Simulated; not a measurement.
**A series of single points on CoSi**

System: CoSi (P2₁2₁2₁, 8 atoms in the cell).
Method: DFT PBE, scalar-relativistic, plane waves, PAW, no spin polarisation.

The 5 runs differ only in the geometry, by a strain of the cell at fixed fractional positions. Against run 3, the strain is εxx = η and εyy = η. The structure derives from an entry of the Crystallography Open Database.

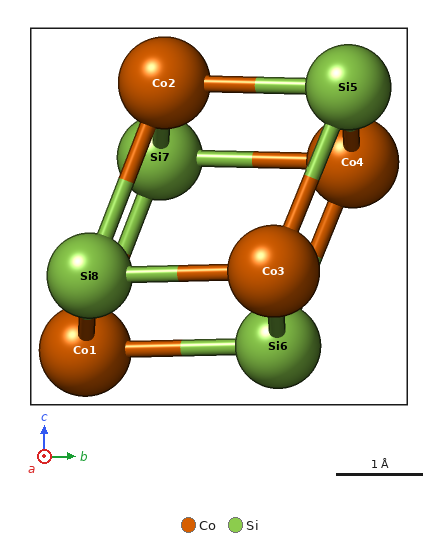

Figure 1. The structure of run 3 (ball-and-stick view of the cell of the calculation, set on other vectors, along the a axis; atoms are numbered from 1 in the order of the input). An atom can appear more than once, as a periodic image.

**Input of run 3**
```yaml
crystal:
  lattice:
    - [4.4308490675, 0.0, 0.0]
    - [0.0, 4.4308490675, 0.0]
    - [0.0, 0.0, 4.2979235955]
  atoms:
    - { symbol: Co, position: [0.1450189122, 0.1450189122, 0.1450189122] }
    - { symbol: Co, position: [0.3549810878, 0.8549810878, 0.6450189122] }
    - { symbol: Co, position: [0.6450189122, 0.3549810878, 0.8549810878] }
    - { symbol: Co, position: [0.8549810878, 0.6450189122, 0.3549810878] }
    - { symbol: Si, position: [0.8431597104, 0.8431597104, 0.8431597104] }
    - { symbol: Si, position: [0.6568402896, 0.1568402896, 0.3431597104] }
    - { symbol: Si, position: [0.3431597104, 0.6568402896, 0.1568402896] }
    - { symbol: Si, position: [0.1568402896, 0.3431597104, 0.6568402896] }
basis:
  ecutwfc: 420
kpoints:
  mp_grid: { grid: [10, 10, 10] }
hamiltonian:
  xc: pbe
scf:
  occupations: { method: gaussian, width: 0.15 }
output:
  forces: true
  stress: true
  eigenvalues: true
```

Command:
```bash
dft run input.yaml --threads 2 --pin off --max-ram 5120MiB --backend cpu --events-out ev --progress --plain --runs-dir out
```

Lattice vectors (Å) and fractional positions of run 3:
```
   4.430849    0.000000    0.000000
   0.000000    4.430849    0.000000
   0.000000    0.000000    4.297924
Co  0.145019  0.145019  0.145019
Co  0.354981  0.854981  0.645019
Co  0.645019  0.354981  0.854981
Co  0.854981  0.645019  0.354981
Si  0.843160  0.843160  0.843160
Si  0.656840  0.156840  0.343160
Si  0.343160  0.656840  0.156840
Si  0.156840  0.343160  0.656840
```

Run 4 differs from it as follows:
```diff
-    - [4.4308490675, 0.0, 0.0]
-    - [0.0, 4.4308490675, 0.0]
+    - [4.4973118035, 0.0, 0.0]
+    - [0.0, 4.4973118035, 0.0]
```

**Results, with one run withheld**

```csv
run,strain parameter η (%),"free energy per atom, from the lowest run given (meV)",pressure (GPa)
1,−3.0000,56.18,25.26
2,−1.5000,18.41,15.72
3,0.0000,0.00,7.57
4,1.5000,?,?
5,3.0000,11.29,−5.20
```

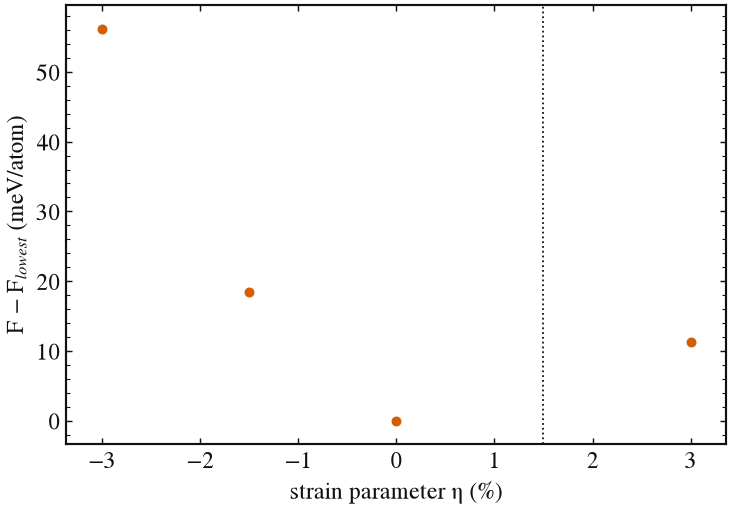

Figure 2. Free energy per atom of the runs given; the dotted line marks run 4.

Estimate the energy of run 4 from the others.

A quadratic polynomial in the coordinate, fitted to the 4 runs given, misses them by at most 0.72 meV per atom. With x = η + 0.3750, it reads F = 2.7733 − 10.27 x + 3.7987 x² (meV per atom). At run 4 it gives −3.13 meV per atom, and the run itself gives −1.61. The fit has its minimum at η = 0.9768 %. The fit misses that run by 1.52 meV per atom.

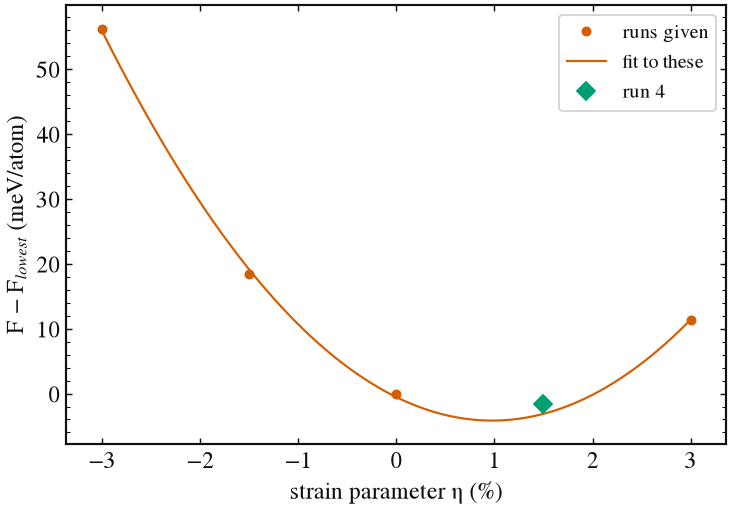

Figure 3. The fit and the withheld run.

**Output, shortened to warnings, some set-up lines, iterations and results (run 4)**
```
Basis set: ecut = 420 eV, 1727 PW (Γ), exchange–correlation on 64×64×60 points (8 copies of the dense FFT grid, shifted against one another)
Symmetry: 4 space group operations
k-points: 216 of 1000 (time reversal used)
Initial density: superposition of atomic densities (neutral atoms: chi_scale 0, normalization atom), corrected by the library's trained network
[...]
SCF iter   1: F=—  HF=-23052.612840 eV  |F-HF|=—  |Δ(HF+E_count)|=         —  Δρ=6.88e-3  dr2=8.48e-3  ethr=1.77e-3  ⟨swp⟩=6.8  Hψ=42776  notcnv=0  defer=8
SCF iter   2: F=—  HF=-23052.610376 eV  |F-HF|=—  |Δ(HF+E_count)|=   2.46e-3  Δρ=3.01e-3  dr2=2.25e-3  ethr=1.01e-5  ⟨swp⟩=2.0  Hψ=17690  notcnv=0  defer=8
SCF iter   3: F=—  HF=-23052.610140 eV  |F-HF|=—  |Δ(HF+E_count)|=   2.36e-4  Δρ=8.76e-4  dr2=2.62e-4  ethr=2.67e-6  ⟨swp⟩=2.0  Hψ=13830  notcnv=0  defer=8
SCF iter   4: F=—  HF=-23052.610152 eV  |F-HF|=—  |Δ(HF+E_count)|=   1.16e-5  Δρ=2.91e-4  dr2=3.39e-5  ethr=3.12e-7  ⟨swp⟩=2.1  Hψ=14709  notcnv=0  defer=8
SCF iter   5: F=—  HF=-23052.610169 eV  |F-HF|=—  |Δ(HF+E_count)|=   1.74e-5  Δρ=4.71e-5  dr2=1.64e-6  ethr=4.04e-8  ⟨swp⟩=2.2  Hψ=14483  notcnv=0  defer=8
SCF iter   6: F=-23052.610169 eV  HF=-23052.610169 eV  |F-HF|=3.91e-8  |Δ(HF+E_count)|=   3.56e-7  Δρ=1.13e-5  dr2=9.41e-8  ethr=1.19e-10  ⟨swp⟩=8.2  Hψ=52409  notcnv=0
SCF 1 converged in 6 iterations: F = -23052.610169 eV  dr2 = 9.41e-8
SCF converged after 6 iterations
Free energy (F): -23052.610169 eV
Harris-Foulkes:  -23052.610169 eV  (|F-HF|=3.91e-8)
Internal energy: -23052.592333 eV  (E = F + TS)
E sigma→0 (E₀):  -23052.601251 eV
Entropy (-TS):   -0.017836 eV (-2.229 meV/atom)
Fermi energy:    16.739511 eV
--- Per-component energies (eV) ---
  E_band       = -945.588089
  E_kinetic    = 2011.215025
  E_local      = -14208.136543  (includes V_loc(G=0)·N_el)
  E_nonlocal   = 1921.252210
  E_hartree    = 6167.116511
  E_xc         = -869.830214
  E_vxc        = -1025.776673  (∫ρ·V_xc dr)
  E_paw        = -8118.680614  (= ΣΔE_a)
  E_vpaw       = -1978.402761  (= ΣTr[D̂ρ^β])
  E_aug_tail   = 0.000330  (compensation charges beyond the density's cutoff)
  E_ewald      = -9955.529037
  E_smearing   = -0.017836  (= −TS)
  E_closure    = -0.000000  (closes the sum)
  Σ components = -23052.610169   (vs F -23052.610169, Δ=0.00e0)
--- Forces (eV/Å), atoms counted from 1 ---
  atom   1  Co    -0.05976459    -0.02087812     0.05800223
  atom   2  Co     0.05976459     0.02087812     0.05800223
  atom   3  Co    -0.05976459     0.02087812    -0.05800223
  atom   4  Co     0.05976459    -0.02087812    -0.05800223
  atom   5  Si    -0.03848160     0.01482039     0.07313853
  atom   6  Si     0.03848160    -0.01482039     0.07313853
  atom   7  Si    -0.03848160    -0.01482039    -0.07313853
  atom   8  Si     0.03848160     0.01482039    -0.07313853
  max |Σ_I F_I| component: 1.39e-17 eV/Å
--- Stress (GPa, compression-positive) ---
       -3.116230       0.000000       0.000000
        0.000000      -2.870714       0.000000
        0.000000       0.000000       7.950199
  P = ⅓ Tr σ = 0.6544 GPa (6.544 kbar)
```

Notes: The run has no spin polarisation, so a magnetic state may lie lower.

Run times: 5 timed runs behind this (PBE single point; inputs of 8 atoms) took 11 to 48 s of wall time each (median 37 s), on 2 threads of Intel Xeon at 2.7 GHz. The hosts were shared with other jobs. The program was a development build.
